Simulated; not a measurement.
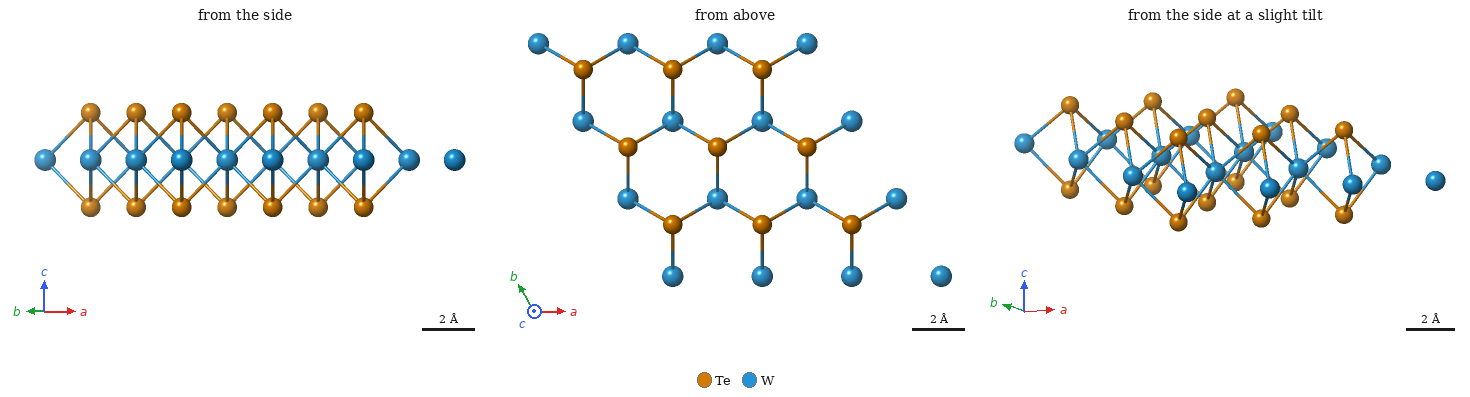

A ball-and-stick picture of a periodic sheet, seen from the side, from above and from the side at a slight tilt. The surface normal points up in side views; the vacuum is left out. 3×3 cells are drawn in the plane, with atoms at the edges repeated.

The cell holds 2 Te, 1 W.

Name the terminations.

Answer. The top face ends in Te, the bottom face in Te. The two faces are alike.

Estimate the thickness.

Answer. About 3.6 Å from the lowest to the highest atom.

Count the planes and say what each contains, starting at the top.

Answer. Three planes: Te / W / Te.

Describe the bonded network.

Answer. The Te atoms are each bonded to three W in a trigonal pyramidal arrangement at about 2.7 Å. About every W there are six Te in a trigonal prismatic arrangement at about 2.7 Å. Not all metal-metal contacts are counted. The bonds build Te2W layers parallel to the surface.

Provenance: a structure listed in the Materials Project. It was relaxed at fixed volume with DFT PBE+D3(BJ), scalar-relativistic, plane waves, PAW.

Cost: the PBE+D3(BJ) fixed-volume relaxation behind this (3 atoms in its input) took 71 s on one thread of Intel Xeon Platinum 8375C (Ice Lake). Launch command: `dft run input.yaml --threads 1 --pin off --max-ram 2560MiB --backend cpu --events-out ev --progress --plain --runs-dir out`. The host was shared, and the program was a development build.
